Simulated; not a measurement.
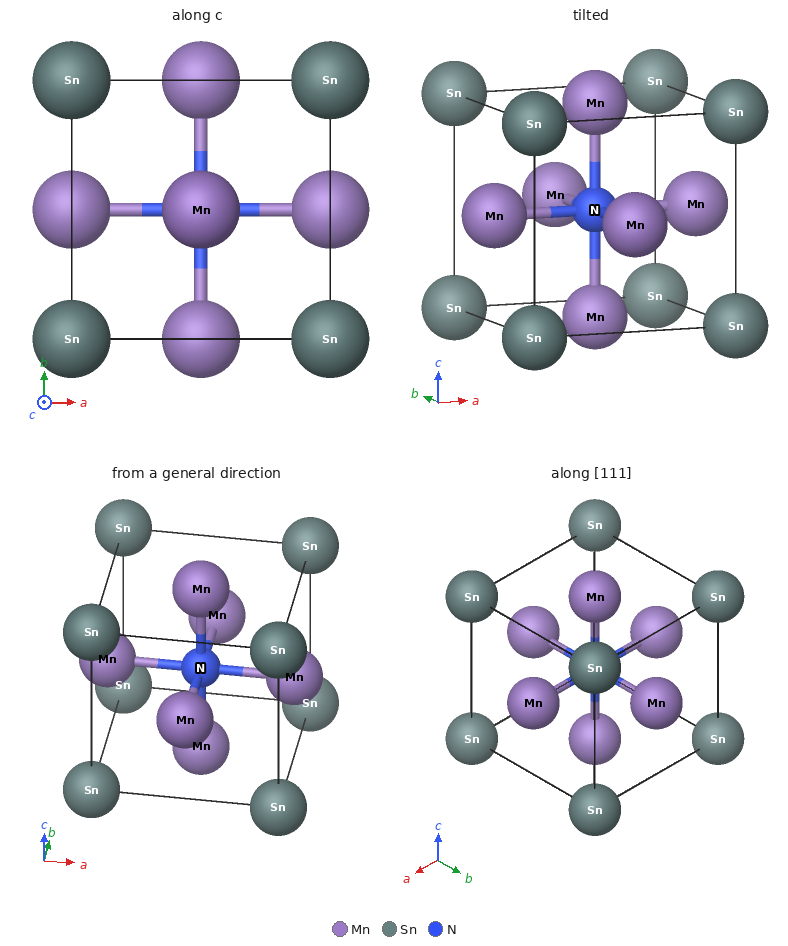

An orthographic ball-and-stick view of the structure, along the c axis, slightly off an axis, from a general direction and along [111]. The frame is the conventional unit cell; atoms at its boundary are shown with their periodic copies.

What ratio of elements does the structure have?

Mn₃SnN. The cell holds 3 Mn, 1 Sn, 1 N, counting shared atoms by their share.

What lattice type does the structure have?

Primitive cubic.

State the space group and its number.

Pm-3m (No. 221), with Mn on 3c, Sn on 1a and N on 1b.

Provenance: a structure as deposited in the Crystallography Open Database. This is the structure after a relaxation with DFT PBE, scalar-relativistic, plane waves, PAW.

The PBE cell relaxation behind this (5 atoms in its input) took 76 s of wall time on one thread of Arm Neoverse V1, with a peak memory of 0.44 GiB. The host was shared, and the program was a development build.
